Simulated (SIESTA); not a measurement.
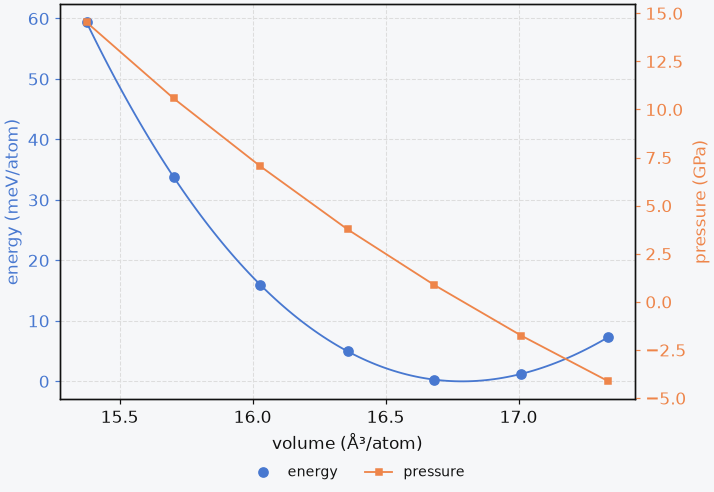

The plot gives the computed energy and pressure against volume for La₂O₃, space group P-3m1 (No. 164).

Cell as given: a = 3.931 Å, b = 3.931 Å, c = 6.112 Å, α = 90.00°, β = 90.00°, γ = 120.00°; 5 atoms.

Calculation (SIESTA 5.4.2): DFT in numerical atomic orbitals with pseudopotentials, no spin polarisation; energies at scaled volumes of the given cell, shape and fractions fixed, counted from the fit's minimum, third-order Birch-Murnaghan fit. Level: PBEsol.

k mesh 8×8×5; occupations Fermi–Dirac; smearing width 0.05 eV; potentials PseudoDojo 0.4 standard, converted to PSML, two zetas on semicore shells; program settings basis DZP, mesh cutoff 800 Ry.

### How stiff is the solid, and where is its volume at rest?

A third-order Birch–Murnaghan fit gives V0 = 16.79 Å³/atom, B0 = 138 GPa and B′ = 4.2.

### How does the pressure vary with volume?

It falls from 14.53 GPa at volume 15.38 Å³/atom to −4.13 GPa at 17.34 Å³/atom, and changes sign near 16.79 Å³/atom.

Note: mulliken charges mean little with such far-reaching orbitals; the atomic fractions, and in a volume scan the shape, are frozen while scaling, which makes layered, chain and framework solids too stiff.

Cost: the PBEsol equation of state behind this (5 atoms in its input) took 17 min on one thread of Arm Neoverse V2. The host was shared, so the time is rough.
